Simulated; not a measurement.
The structure in question:

```
CELL_PARAMETERS angstrom
3.82629 0.00000 0.00000
-1.91315 3.31366 0.00000
0.00000 0.00000 6.32461
ATOMIC_POSITIONS crystal
Si 0.66667 0.33333 0.87434
Si 0.33333 0.66667 0.37434
Ge 0.66667 0.33333 0.50066
Ge 0.33333 0.66667 0.00066
```

Question: Characterise the structure given above.

Answer: The formula is SiGe. Space group: P6_3mc (No. 186). Lattice: primitive hexagonal. This arrangement goes by the name wurtzite. The cell comprises 2 formula units: 2 Si, 2 Ge. The polyhedra are GeSi4 tetrahedra; they share corners. Each Si atom is coordinated by four Ge in a tetrahedral arrangement at 2.35 to 2.36 Å. The coordination shell of Ge holds four Si in a tetrahedral arrangement at 2.35 to 2.36 Å. The bonds build a three-dimensional framework.

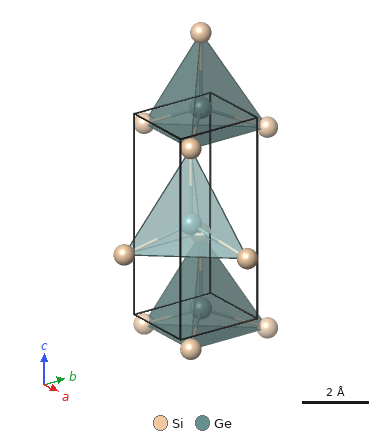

We look at a polyhedral model of the crystal slightly off an axis. The lines enclose the conventional unit cell; boundary atoms appear with their images. Some atoms of the next cells are drawn as well. Colours: silicon light orange, germanium teal.

The initial geometry was a structure listed in the Materials Project. Later steps of the study changed the cell or its atoms. A calculation with the program used it as input.

At this level of theory the cell isn't at rest (compressed, at 6 GPa), so its distances can differ from those at equilibrium, the more so the softer the solid.

Run time: the run behind this (4 atoms in its input, 2 SCF iterations) took 11 s on one thread of AMD EPYC 9R45 (Zen 5), with a peak memory of 0.58 GiB. Command: `dft run input.yaml --threads 1 --pin off --max-ram 2560MiB --backend cpu --events-out ev --progress --plain --runs-dir out`. The host was shared with other jobs. The program was a development build.
